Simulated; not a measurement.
The structure in question:

```
Se Mo C N H
1.0
     6.56537    0.00000    0.00000
    -3.28269    5.68578    0.00000
     0.00000    0.00000   22.94339
Se Mo C N H
8 4 2 1 3
Cartesian
  3.2827 1.8953 7.7817
  1.6413 4.7381 7.7817
  0.0000 1.8953 7.7817
  -1.6413 4.7381 7.7817
  3.2815 1.8945 11.1331
  1.6437 4.7369 11.1277
  -0.0001 1.8954 11.1321
  -1.6437 4.7386 11.1344
  1.6416 2.8423 9.4576
  -0.0017 5.6846 9.4585
  -1.6421 2.8441 9.4583
  -3.2813 5.6857 9.4547
  4.8226 0.6916 14.5787
  0.5498 5.3168 14.5054
  -0.2403 4.4654 14.4505
  5.7430 0.3206 15.0483
  5.0696 1.0529 13.5713
  4.4418 1.5396 15.1617
```

> What does this file describe?

The stoichiometry is Mo4H3C2Se8N. There are 18 atoms in the cell: 4 Mo, 3 H, 2 C, 8 Se, 1 N. The coordination shell of Se holds three Mo in a trigonal pyramidal arrangement at 2.53 Å. Around each Mo lie six Se in a trigonal prismatic arrangement at 2.53 Å. Each N atom is coordinated by one C at 1.16 Å. Each H atom is coordinated by one C at 1.10 Å. Some metal-metal contacts may not be counted.

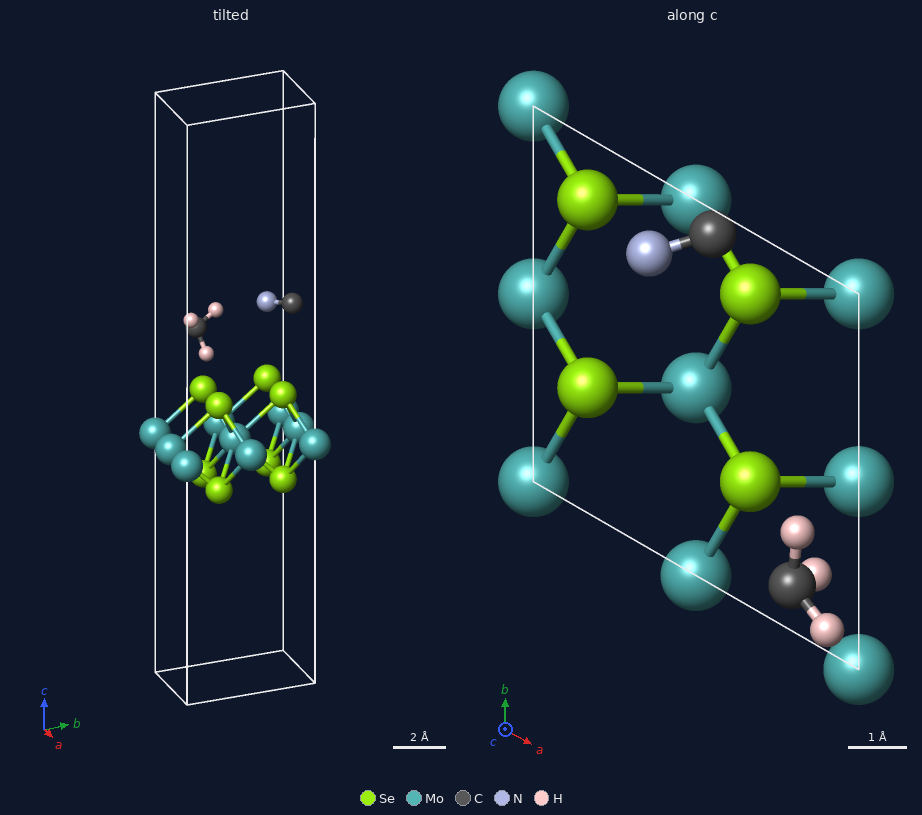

Shown here is a ball-and-stick view of the crystal, taken slightly off an axis and along the c axis. Atoms at the boundary of the simulation cell (the box) are drawn once for each face, edge or corner they touch.

The structure was taken from a structure based on an entry of the Crystallography Open Database, from which, or from its relaxed cell, a slab was cut and an adsorbate added. Earlier steps of the study may have refined or changed the cell and positions. A calculation with the program used it as input.

Run time: the PBE+D3(BJ) single point behind this (18 atoms in its input) took 28 s of wall time on 4 threads of Intel Xeon Platinum 8259CL (Skylake/Cascade Lake), with a peak memory of 2.3 GiB. The command was `dft run input.yaml --threads 4 --pin off --max-ram 10240MiB --backend cpu --events-out ev --progress --plain --runs-dir out`. The host was shared, and the program was a development build.
